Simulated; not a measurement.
```yaml
crystal:
  lattice:
    - [1.78780, -3.18493, 0.00000]
    - [-3.72866, -0.08837, 0.00000]
    - [0.00000, 0.00000, -5.27703]
  atoms:
    - { symbol: Pt, position: [0.00000, 0.00000, 0.00000] }
    - { symbol: Se, position: [0.33370, 0.65992, 0.75355] }
    - { symbol: Se, position: [0.66630, 0.34008, 0.24645] }
```

Space group P-1; started from the measured structure prototype, which need not be the ambient phase; changed on purpose from its base cell (shear xy strain +4.7%); not relaxed (largest force 0.3 eV/Å).

Level of theory: DFT, HSE06, plane waves, PAW.

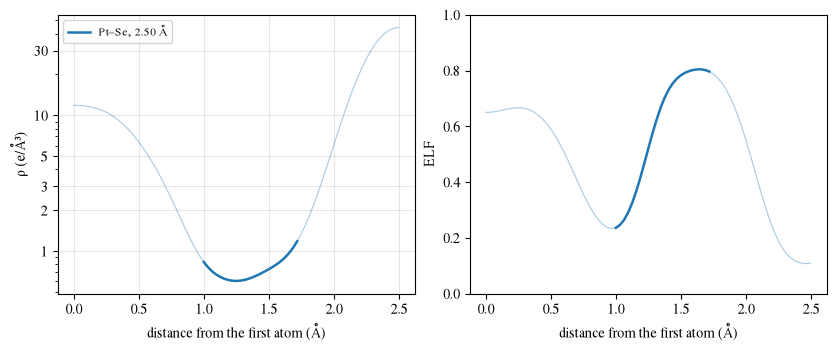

PtSe2. Valence electron density and electron localisation function along straight lines between neighbouring atoms. Thin, pale parts lie inside the atomic spheres.

In a PAW calculation such maps are meaningful between the atoms, not at the nuclei.

What can be read from the curves?

Pt–Se (2.50 Å): the density is about 0.6 e/Å³ at the midpoint; the ELF is about 0.50 at the midpoint.

Cost: the HSE06 single point behind this (3 atoms in its input) needed 1.9 min of wall time on 4 threads of Arm Neoverse V1, with a peak memory of 2.7 GiB. The host was shared, so the time is rough. The program was a development build.
